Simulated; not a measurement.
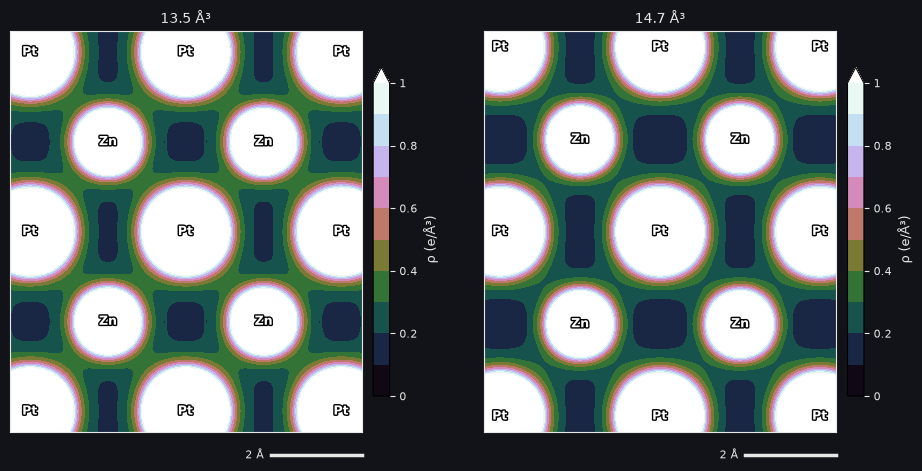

ZnPt. The valence charge density (pseudo) of cells scaled evenly to different volumes (given per atom above each panel), on the (11̄0) plane of each (indices in the axes of the cell below), at one length scale and on one colour scale.

The calculation used Kohn-Sham DFT of a periodic cell, PBE, built-in PAW.

The largest cell:

```
CELL_PARAMETERS angstrom
2.88297 0.00000 0.00000
0.00000 2.88297 0.00000
0.00000 0.00000 3.53325
ATOMIC_POSITIONS crystal
Pt 0.00000 0.00000 0.00000
Zn 0.50000 0.50000 0.50000
```

| volume (Å³/atom) | Zn–Pt contact in the plane (Å) | ρ at its midpoint (e/Å³) | pressure (GPa) | 
| --- | --- | --- | --- |
| 13.53 | 2.625 | 0.365 | 16.2 | 
| 14.11 | 2.662 | ? | ? | 
| 14.68 | 2.698 | 0.320 | −1.0 | 

What values belong in the row with question marks?

Answer. Over the known rows ln ρ falls by 1.80 per Å of Zn–Pt distance (the line through the two), which gives 0.341 e/Å³ at 2.662 Å; the calculation gives 0.341 e/Å³. For the pressure, a straight line in volume between the neighbouring rows gives 7.5 GPa; the calculation gives 6.6, lower because pressure rises ever faster on compression.

Timing: 3 timed runs behind this (PBE single point; inputs of 2 atoms) took 1.1 s of wall time each, on 2 threads of Arm Neoverse V2. Launch command: `dft run input.yaml --threads 2 --pin off --max-ram 5120MiB --backend cpu --events-out ev --progress --plain --runs-dir out`. The hosts were shared, and the program was a development build.
